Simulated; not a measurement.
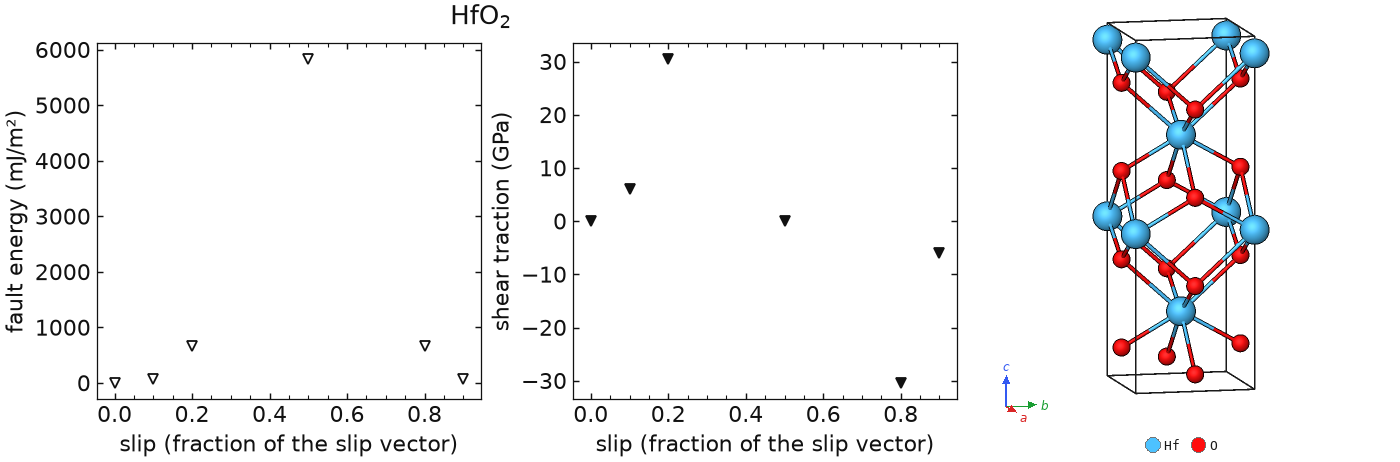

The figure shows the fault energy and shear traction against slip for HfO₂, space group P4_2/nmc (No. 137). The cell is drawn beside the plot.

The given structure:
```xyz
12
Lattice="-3.6043 0.0000 0.0000 0.0000 -3.6043 0.0000 0.0000 0.0000 10.5279" Properties=species:S:1:pos:R:3 pbc="T T T"
Hf   -1.8022   -1.8022    2.1235
Hf   -1.8022   -1.8022    7.3875
Hf   -3.6043   -3.6043    4.7555
Hf   -3.6043   -3.6043   10.0194
O     0.0000   -1.8022    3.1408
O     0.0000   -1.8022    8.4047
O    -1.8022    0.0000    3.7382
O    -1.8022    0.0000    9.0022
O    -1.8022    0.0000    1.1062
O    -1.8022    0.0000    6.3702
O     0.0000   -1.8022    0.5088
O     0.0000   -1.8022    5.7727
```

Computed with an electronic-structure code: rigid slide of a crystal across a plane by tilting cell vector c, one fault a cell, unrelaxed, by plane-wave density functional theory with PAW datasets, free energies less that of the undisturbed cell; scalar-relativistic. Level: PBE, no spin polarisation.

```csv
setting,value
wave cutoff,420 eV
k mesh,6×6×2
occupations,Gaussian
smearing width,0.05 eV
k shift,"(0, 0, 0) (mesh steps)"
start,relaxed
height of the cut,0 (fraction of cell vector c)
slip vector,"(1, 0) (multiples of cell vectors a and b)"
```

The points at slip 0.6, 0.7, 0.8 and 0.9 follow from computed ones by symmetry.

The points at slip 0.3, 0.4, 0.6 and 0.7 are left out of the plot. What values does the calculation give there?

```json
{"slip (fraction of the slip vector)": "0.3", "fault energy (mJ/m²)": "2363.7", "shear traction (GPa)": "62"}
{"slip (fraction of the slip vector)": "0.4", "fault energy (mJ/m²)": "4676.0", "shear traction (GPa)": "57"}
{"slip (fraction of the slip vector)": "0.6", "fault energy (mJ/m²)": "4676.0", "shear traction (GPa)": "-57"}
{"slip (fraction of the slip vector)": "0.7", "fault energy (mJ/m²)": "2363.7", "shear traction (GPa)": "-62"}
```

Limits of the calculation: atoms far too close at some points of the scan.

Time and hardware: 6 of the runs behind this (PBE single point; inputs of 12 atoms) needed 6.2 to 20 s of wall time each (median 18 s), on 2 threads of Arm Neoverse V2. Launch command: `dft run input.yaml --threads 2 --pin off --max-ram 5120MiB --backend cpu --events-out ev --progress --plain --runs-dir out`. The hosts were shared with other jobs. The program was a development build.
